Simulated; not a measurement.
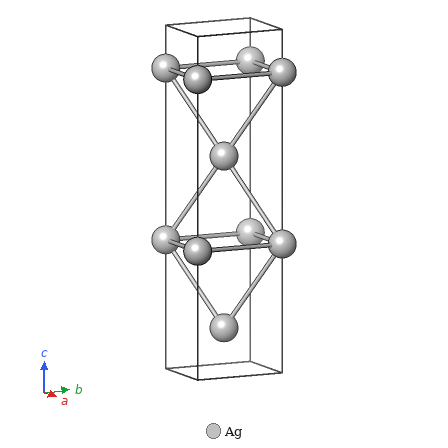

System: Ag, space group Im-3m (No. 229). The picture shows the cell.

Starting cell:
```
CELL_PARAMETERS angstrom
-1.65565 1.65565 -1.65565
-1.65565 -1.65565 1.65565
0.00000 6.62262 6.62262
ATOMIC_POSITIONS crystal
Ag 0.00000 0.00000 0.87500
Ag 0.50000 0.50000 0.12500
Ag 0.00000 0.00000 0.37500
Ag 0.50000 0.50000 0.62500
```

Computed with an electronic-structure code: rigid slide of a crystal across a plane by tilting cell vector c, one fault a cell, unrelaxed, by plane-wave density functional theory with PAW datasets, free energies less that of the undisturbed cell; scalar-relativistic. Level: r2SCAN, no spin polarisation.

wave cutoff 500 eV; k mesh 17×17×5; occupations Gaussian; smearing width 0.15 eV; k shift (0, 0, 0) (mesh steps); start as given; height of the cut 0 (fraction of cell vector c); slip vector (1, 0) (multiples of cell vectors a and b).

The points at slip 0.6, 0.7, 0.8 and 0.9 follow from computed ones by symmetry.

Describe the result: the fault energy and shear traction against slip. The slip takes the values 0.0, 0.1, 0.2, 0.3, 0.4, 0.5, 0.6, 0.7, 0.8, 0.9.

The highest fault energy among the points, a lower bound to the barrier to rigid slip along this vector, is 217 mJ/m² at slip 0.5; no local minimum, hence no metastable fault, shows among the points. The shear traction goes from 0.00 GPa at slip 0.0 to −1.47 GPa at 0.9, not monotonically, with a high of 2.36 GPa at 0.2 and a low of −2.36 GPa at 0.8. The spacing at cut is 2.34 Å.

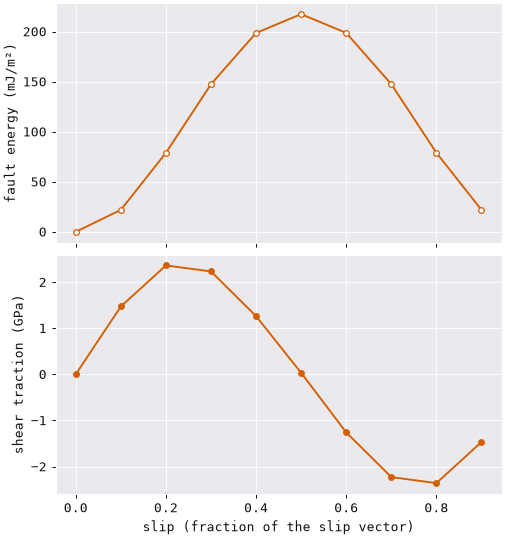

Limits of the calculation: reference crystal is not relaxed.

Timing: 6 of the runs behind this (r2SCAN single point; inputs of 4 atoms) took 37 s to 2 min of wall time each (median 1.8 min), on 2 threads of Intel Xeon Platinum 8375C (Ice Lake). Launch command: `dft run input.yaml --threads 2 --pin off --max-ram 5120MiB --backend cpu --events-out ev --progress --plain --runs-dir out`. The hosts were shared, so the times are rough. The program was a development build.
